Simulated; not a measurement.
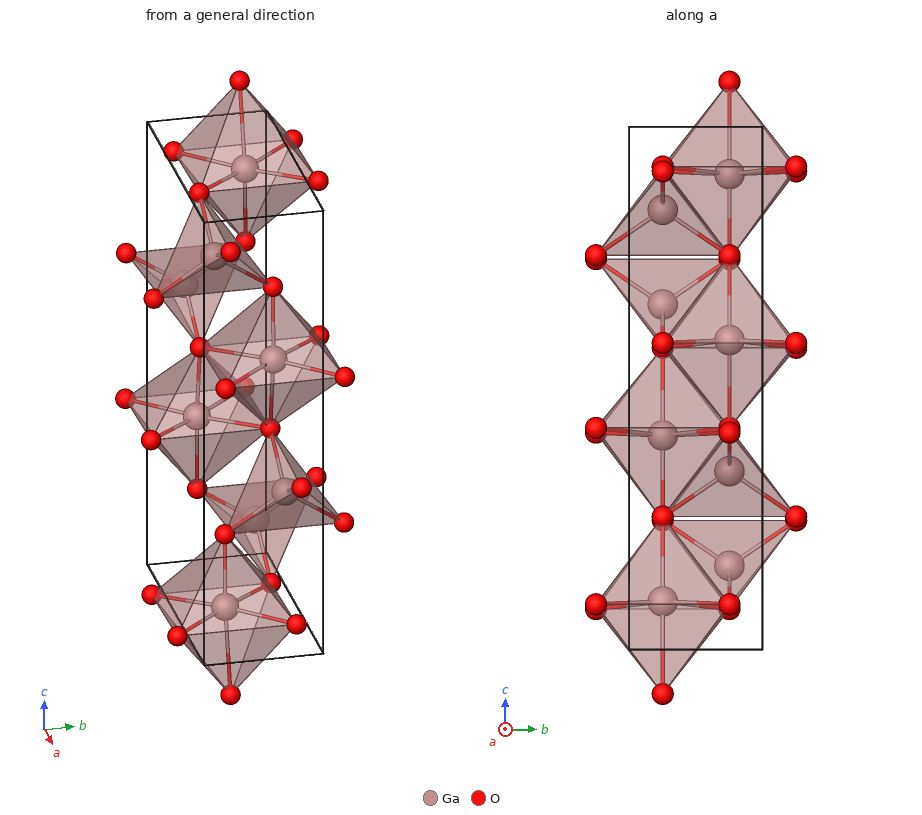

Drawn in the polyhedral manner and seen from a general direction and along the a axis. The lines enclose the conventional unit cell; boundary atoms appear with their images. Some atoms of the next cells are drawn as well.

The cell is given by a = 5.81 Å, b = 3.04 Å, c = 11.92 Å, α = 90.00°, β = 92.89°, γ = 90.00°.

Counted as bonded: Ga–O up to 2.38 Å (cut-off distances).

The composition is Ga2O3.

### Determine the space group.

P2_1/m (No. 11).

### What kind of network do the bonds form?

The bonds build a three-dimensional framework.

The model was built from a measured structure from the Crystallography Open Database. The cell was then strained or its atoms displaced on purpose. It was the input of a calculation with the program.

At this level of theory the run's own cell isn't at rest (force components up to 2.4 eV/Å), so its distances can differ from those at equilibrium, the more so the softer the solid.

The r2SCAN single point behind this (20 atoms in its input) took 18 s on 2 threads of Intel Xeon 6975P-C (Granite Rapids), with a peak memory of 1.3 GiB. The host was shared, and the program was a development build.
